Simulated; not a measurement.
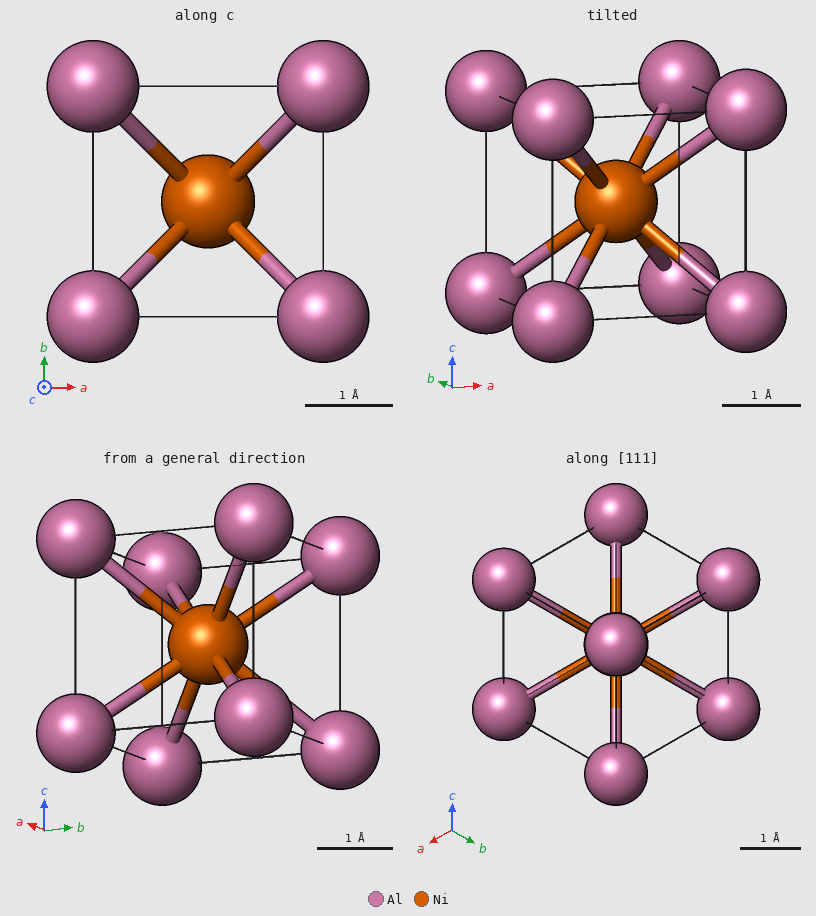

Shown here is a ball-and-stick view of the crystal, taken along the c axis, slightly off an axis, from a general direction and along [111]. The wireframe shows the conventional unit cell.

Unit-cell dimensions: a = 2.651 Å, b = 2.651 Å, c = 2.651 Å, α = 90.00°, β = 90.00°, γ = 90.00°.

Contacts drawn as bonds: Al–Ni up to 2.57 Å (cut-off distances).

**What ratio of elements does the structure have?**

AlNi. The cell holds 1 Al, 1 Ni, counting shared atoms by their share.

**State the space group and its number.**

Pm-3m (No. 221), with Al on 1a and Ni on 1b.

**To which structure type does it belong?**

Caesium chloride (CsCl, B2) type.

**Which atoms are bonded to Ni?**

Eight Al in a cubic arrangement at about 2.3 Å. Not all metal-metal contacts are counted.

**What extended units do the bonds make?**

The bonds build a three-dimensional framework.

Its origin is a structure as deposited in the Crystallography Open Database. The cell was then strained or its atoms displaced on purpose. A calculation with the program used it as input.

At this level of theory the cell isn't at rest (compressed, at 74 GPa), so its distances can differ from those at equilibrium, the more so the softer the solid.

Timing: the PBE single point behind this (2 atoms in its input) took 6.7 s of wall time on one thread of Intel Xeon at 2.5 GHz (Skylake/Cascade Lake), with a peak memory of 0.35 GiB. Launch command: `dft run input.yaml --threads 1 --pin off --max-ram 2560MiB --backend cpu --events-out ev --progress --plain --runs-dir out`. The host was shared with other jobs. The program was a development build.
